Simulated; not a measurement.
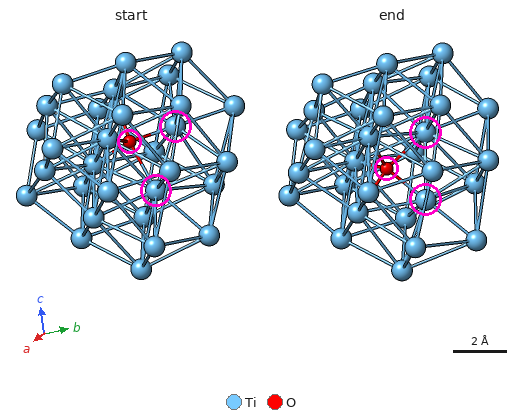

The two relaxed end points of a path for a defect cell of composition Ti$_{18}$O (19 atoms in the cell). Style: ball-and-stick. Shown: the atoms within 4.8 Å of the middle of the path, slightly off an axis. The atoms that move most are ringed. Bonds to atoms that aren't drawn are left out.

The calculation used DFT PBE, scalar-relativistic, plane waves, PAW.

Input file:
```yaml
crystal:
  lattice:
    - [2.2897681504, -3.9659947741, 5.6643452958]
    - [2.2897681504, 3.9659947741, 5.6643452958]
    - [-4.5795363009, 0.0, 5.6643452958]
  atoms:
    - { symbol: Ti, position: [0.3332822304, 0.3314423707, 0.3397076593] }
    - { symbol: Ti, position: [0.498703953, 0.4982486629, 0.5033189113] }
    - { symbol: Ti, position: [0.6689151866, 0.6670469643, 0.6635891226] }
    - { symbol: Ti, position: [0.8347327752, 0.8337804297, 0.8272033515] }
    - { symbol: Ti, position: [1.0090752897, -0.0192305879, -0.0074711455] }
    - { symbol: Ti, position: [0.1850873326, 0.158476414, 0.1741810192] }
    - { symbol: Ti, position: [0.7036249016, 0.4631708795, 0.0833529616] }
    - { symbol: Ti, position: [0.9126243944, 0.5911109719, 0.250273585] }
    - { symbol: Ti, position: [0.0833844363, 0.7370462803, 0.4295354735] }
    - { symbol: Ti, position: [0.2476573708, 0.9190263438, 0.5832695905] }
    - { symbol: Ti, position: [0.4296554591, 0.0829530357, 0.7373740452] }
    - { symbol: Ti, position: [0.5756482476, 0.2536491341, 0.9166470384] }
    - { symbol: Ti, position: [0.071180792, 0.4070977864, 0.7719859326] }
    - { symbol: Ti, position: [0.2542294465, 0.5822399367, 0.9151250435] }
    - { symbol: Ti, position: [0.3914372564, 0.7751687724, 0.0839630324] }
    - { symbol: Ti, position: [0.5841401086, 0.9123661228, 0.252245456] }
    - { symbol: Ti, position: [0.7593836472, 0.095498466, 0.3945395347] }
    - { symbol: Ti, position: [0.9152256833, 0.2513531212, 0.5832786057] }
    - { symbol: O, position: [0.9441229932, 0.2220257766, 0.0833747306] }
basis:
  ecutwfc: 420
  xc_grid: 2
kpoints:
  mp_grid: { grid: [4, 4, 4], shift: [0.5, 0.5, 0.5] }
hamiltonian:
  xc: pbe
scf:
  occupations: { method: gaussian, width: 0.1 }
output:
  forces: true
neb:
  images: 5
  f_tol: 0.05
  max_iterations: 70
  order_check: false
  final_atoms:
    - { symbol: Ti, position: [0.3397076593, 0.3314423707, 0.3332822304] }
    - { symbol: Ti, position: [0.5033189113, 0.4982486629, 0.498703953] }
    - { symbol: Ti, position: [0.6635891226, 0.6670469643, 0.6689151866] }
    - { symbol: Ti, position: [0.8272033515, 0.8337804297, 0.8347327752] }
    - { symbol: Ti, position: [0.9925288545, -0.0192305879, 0.0090752897] }
    - { symbol: Ti, position: [0.1741810192, 0.158476414, 0.1850873326] }
    - { symbol: Ti, position: [0.7719859326, 0.4070977864, 0.071180792] }
    - { symbol: Ti, position: [0.9151250435, 0.5822399367, 0.2542294465] }
    - { symbol: Ti, position: [0.0839630324, 0.7751687724, 0.3914372564] }
    - { symbol: Ti, position: [0.252245456, 0.9123661228, 0.5841401086] }
    - { symbol: Ti, position: [0.3945395347, 0.095498466, 0.7593836472] }
    - { symbol: Ti, position: [0.5832786057, 0.2513531212, 0.9152256833] }
    - { symbol: Ti, position: [0.0833529616, 0.4631708795, 0.7036249016] }
    - { symbol: Ti, position: [0.250273585, 0.5911109719, 0.9126243944] }
    - { symbol: Ti, position: [0.4295354735, 0.7370462803, 0.0833844363] }
    - { symbol: Ti, position: [0.5832695905, 0.9190263438, 0.2476573708] }
    - { symbol: Ti, position: [0.7373740452, 0.0829530357, 0.4296554591] }
    - { symbol: Ti, position: [0.9166470384, 0.2536491341, 0.5756482476] }
    - { symbol: O, position: [1.0833747306, 0.2220257766, -0.0558770068] }
```

Command:
```bash
dft run input.yaml --threads 4 --pin off --max-ram 10240MiB --backend cpu --events-out ev --progress --plain --runs-dir out
```

### What barrier does the band find between them, and by what path?

The two ends have the same energy, and the highest point, image 3, lies 0.132 eV above the start. The O atom travels furthest, 1.10 Å from end to end, along [1 0 −1], on a path that bends up to 0.11 Å away from the straight line. At the highest image its nearest neighbour (Ti) is 1.90 Å away, against 1.91 Å at the start, and the surrounding atoms stand up to 0.12 Å off the mean of their end positions. The band converged in 5 iterations, with a climbing image at the top.

Energies of the converged images:

```
image  path (Å)  E (eV)
    0      0.00   0.000
    1      0.25   0.058
    2      0.50   0.119
    3      0.75   0.132
    4      1.00   0.119
    5      1.25   0.058
    6      1.50   0.000
```

The geometry at the top of the path:

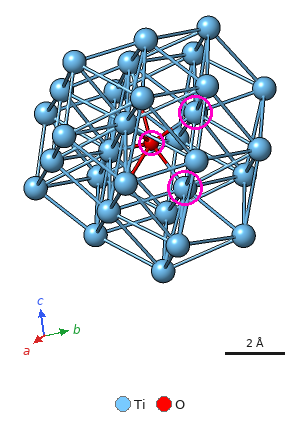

Limits of the set-up: the periodic images lie only 7.3 Å apart, so the values are limited by the cell's size.

Cost: 13 min on 4 threads of Intel(R) Xeon(R) 6975P-C (Granite Rapids), with other jobs on the host, peak memory 5.3 GiB.
